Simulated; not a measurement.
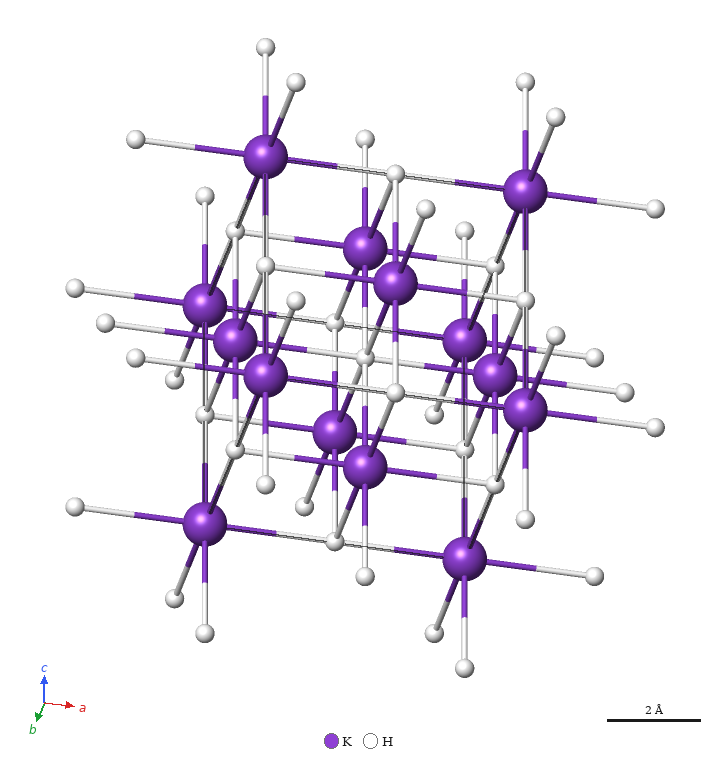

The figure gives a ball-and-stick picture of the atoms, viewed from a general direction. The edges of the conventional unit cell are marked. Some atoms of the next cells are drawn as well. Cell: a = 5.796 Å, b = 5.796 Å, c = 5.796 Å, α = 90.00°, β = 90.00°, γ = 90.00°.

What can be read from this drawing?

- Formula: KH.
- Its lattice is face-centred cubic, its space group Fm-3m (No. 225).
- It adopts the structure known as rock salt (NaCl type).
- Cell content 4 K, 4 H; Z = 4.
- Each K atom is coordinated by six H in an octahedral arrangement at about 2.9 Å. The H atoms are each bonded to six K in an octahedral arrangement at about 2.9 Å.
- The bonds build a three-dimensional framework.

Provenance: a structure as deposited in the Crystallography Open Database. The cell was then strained or its atoms displaced on purpose. It was run through an electronic-structure code as a DFT input.

The PBE single point behind this (2 atoms in its input) took 1.5 s on one thread (processor not recorded). The program was a development build.
